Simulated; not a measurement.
```yaml
crystal:
  lattice:
    - [12.13487, 0.00000, 0.00000]
    - [0.00000, -12.13487, 0.00000]
    - [-6.06743, 6.06743, -9.65137]
  atoms:
    - { symbol: C, position: [0.75000, 0.25000, 0.00000] }
    - { symbol: Ge, position: [0.75218, 0.24735, 0.50432] }
    - { symbol: Ge, position: [0.25185, 0.25185, 0.00371] }
    - { symbol: Ge, position: [0.24303, 0.24782, 0.49568] }
    - { symbol: Ge, position: [0.74815, 0.74815, 0.99629] }
    - { symbol: Ge, position: [0.75265, 0.74786, 0.49568] }
    - { symbol: Ge, position: [0.25000, 0.75000, 0.00000] }
    - { symbol: Ge, position: [0.25214, 0.75697, 0.50432] }
    - { symbol: Ge, position: [0.11003, 0.37758, 0.24177] }
    - { symbol: Ge, position: [0.12545, 0.37494, 0.75262] }
    - { symbol: Ge, position: [0.63174, 0.36419, 0.24177] }
    - { symbol: Ge, position: [0.62242, 0.36826, 0.75823] }
    - { symbol: Ge, position: [0.12232, 0.87455, 0.24738] }
    - { symbol: Ge, position: [0.12716, 0.87768, 0.75262] }
    - { symbol: Ge, position: [0.62506, 0.87284, 0.24738] }
    - { symbol: Ge, position: [0.63581, 0.88997, 0.75823] }
    - { symbol: Se, position: [0.28471, 0.30521, 0.36007] }
    - { symbol: Se, position: [0.30640, 0.31467, 0.87901] }
    - { symbol: Se, position: [0.80912, 0.30918, 0.37987] }
    - { symbol: Se, position: [0.79588, 0.30248, 0.89627] }
    - { symbol: Se, position: [0.30343, 0.81539, 0.37527] }
    - { symbol: Se, position: [0.30502, 0.81197, 0.87498] }
    - { symbol: Se, position: [0.80642, 0.81107, 0.37071] }
    - { symbol: Se, position: [0.80542, 0.81185, 0.87333] }
    - { symbol: Se, position: [0.18461, 0.42816, 0.62473] }
    - { symbol: Se, position: [0.18815, 0.43210, 0.12667] }
    - { symbol: Se, position: [0.69479, 0.42464, 0.63993] }
    - { symbol: Se, position: [0.69752, 0.39960, 0.10373] }
    - { symbol: Se, position: [0.18893, 0.93571, 0.62929] }
    - { symbol: Se, position: [0.18803, 0.93005, 0.12502] }
    - { symbol: Se, position: [0.69082, 0.92925, 0.62013] }
    - { symbol: Se, position: [0.68533, 0.92739, 0.12099] }
    - { symbol: Se, position: [0.60040, 0.09379, 0.89627] }
    - { symbol: Se, position: [0.57184, 0.05987, 0.37527] }
    - { symbol: Se, position: [0.07261, 0.06434, 0.87901] }
    - { symbol: Se, position: [0.06429, 0.05964, 0.37071] }
    - { symbol: Se, position: [0.56790, 0.56148, 0.87333] }
    - { symbol: Se, position: [0.57536, 0.55487, 0.36007] }
    - { symbol: Se, position: [0.06995, 0.56300, 0.87498] }
    - { symbol: Se, position: [0.07075, 0.57069, 0.37987] }
    - { symbol: Se, position: [0.90621, 0.20412, 0.10373] }
    - { symbol: Se, position: [0.94036, 0.19358, 0.62929] }
    - { symbol: Se, position: [0.43852, 0.19458, 0.12667] }
    - { symbol: Se, position: [0.42931, 0.19088, 0.62013] }
    - { symbol: Se, position: [0.93566, 0.69360, 0.12099] }
    - { symbol: Se, position: [0.94013, 0.69657, 0.62473] }
    - { symbol: Se, position: [0.43700, 0.69498, 0.12502] }
    - { symbol: Se, position: [0.44513, 0.71529, 0.63993] }
```

Theory: DFT PBE, scalar-relativistic, plane waves, PAW.

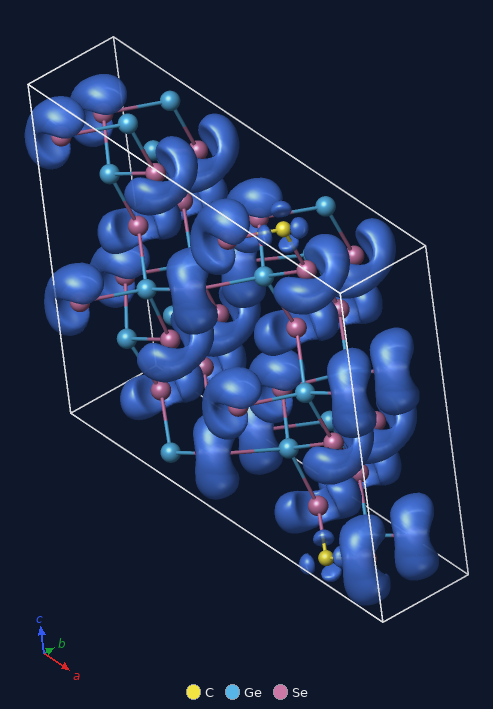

Ge15CSe32 (cell with a defect). Isosurface of the electron localisation function at 0.8 (blue), seen slightly off an axis. Only the valence region is drawn (cores and ρ < 0.01 e/Å³ removed). Sticks mark near contacts.

**Identify the bonds, lone pairs and shells in this picture.**

The surface consists of four regions between bonded C–Se atoms (shared pairs) and 32 regions wrapped around Se (the valence shell of each), counted in one cell of 48 atoms. Any copies at cell faces, edges or corners count once. Profiles from the grid: C–Se (2.00 Å): the ELF peaks at about 0.85 between the atoms: a shared electron pair. Ge–Se (2.40 Å): the ELF is about 0.75 at the midpoint.

Run time: the PBE relaxation behind this (48 atoms in its input) took 9.3 min of wall time on 4 threads of Arm Neoverse V1, with a peak memory of 6.5 GiB. Command: `dft run input.yaml --threads 4 --pin off --max-ram 10240MiB --backend cpu --events-out ev --progress --plain --runs-dir out`. The host was shared with other jobs. The program was a development build.
